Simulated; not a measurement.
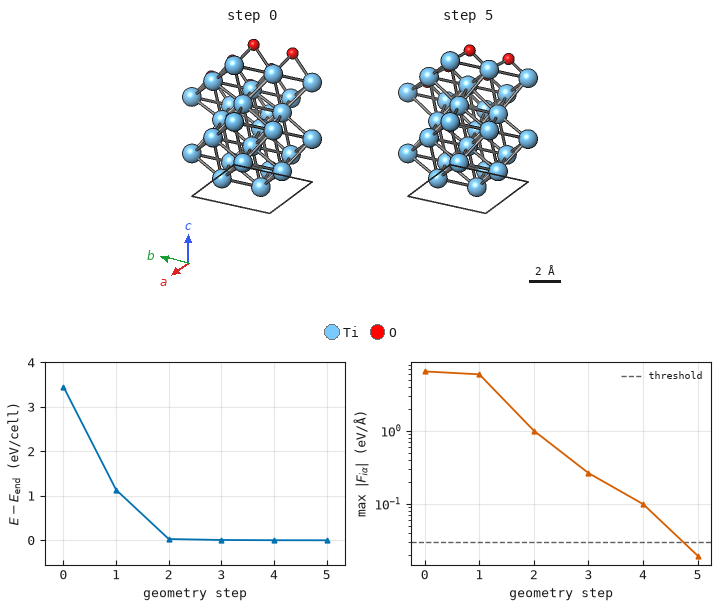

First and last geometry of a constrained relaxation of a slab of composition Ti4O (cut from the Fm-3m phase), with the history of the run. Style: ball-and-stick. Shown: the 2 × 2 repeat of the cell, outlined in the plane, without the vacuum, from a free direction.

Case: O put at a bridge Ti-Ti site. The slab is the (1 0 0) face of Ti with O on it. 2 atoms are held fixed.

Computed with DFT PBEsol, scalar-relativistic, plane waves, PAW.

Input
```yaml
crystal:
  lattice:
    - [2.8679135958, 0.0, 0.0]
    - [0.0, 2.8679135958, 0.0]
    - [0.0, 0.0, 25.0837634544]
  atoms:
    - { symbol: Ti, position: [0.5, 0.5, 0.3388646212] }
    - { symbol: Ti, position: [0.0, 0.0, 0.4197105897] }
    - { symbol: Ti, position: [0.5, 0.5, 0.5045747292] }
    - { symbol: Ti, position: [0.0, 0.0, 0.579220464] }
    - { symbol: O, position: [0.0, 0.5, 0.6493853738] }
basis:
  ecutwfc: 420
kpoints:
  mp_grid: { grid: [10, 10, 1] }
hamiltonian:
  xc: pbesol
scf:
  occupations: { method: gaussian, width: 0.1 }
output:
  forces: true
  eigenvalues: true
relax:
  adjacent_minimum: "off"
  f_tol: 0.03
  max_steps: 70
  constraints: [{ sites: [0, 1] }]
efield:
  axis: 3
  dipole_correction: true
  ramp_width: 0.04
```

Launched with:
```bash
dft run input.yaml --threads 1 --pin off --max-ram 2560MiB --backend cpu --events-out ev --progress --plain --runs-dir out
```

**Read the history and describe the run.**

It converged. The atom that moves furthest is O5 (0.40 Å along the normal (−c)). Largest moves by element: O 0.40 Å, Ti 0.31 Å. The cell stays as it was. Some distances before and after: Ti4–O5 2.270 → 1.778 Å, Ti3–Ti4 2.760 → 3.063 Å, Ti2–Ti3 2.940 → 2.859 Å. Among the angles between lasting bonds that change: Ti4–O5–Ti4 78.3° → 107.5°. Over 5 geometry steps the energy falls by 3.454 eV per cell of the calculation. Largest force component left free by the constraints: 6.5 eV/Å at the start, 0.02 eV/Å at the end. Cost: 2.6 min on 1 thread of Intel(R) Xeon(R) Platinum 8375C CPU @ 2.90GHz (Ice Lake), on a shared host, peak memory 0.56 GiB.

```tsv
step	E − E(0), meV/atom	largest force component, eV/Å
0	0.00	6.4824
1	-463.74	5.9136
2	-685.09	1.0005
3	-689.40	0.2639
4	-690.48	0.0995
5	-690.72	0.0196
```

Limits of the set-up: the periodic images lie only 2.9 Å apart, so the values are limited by the cell's size.
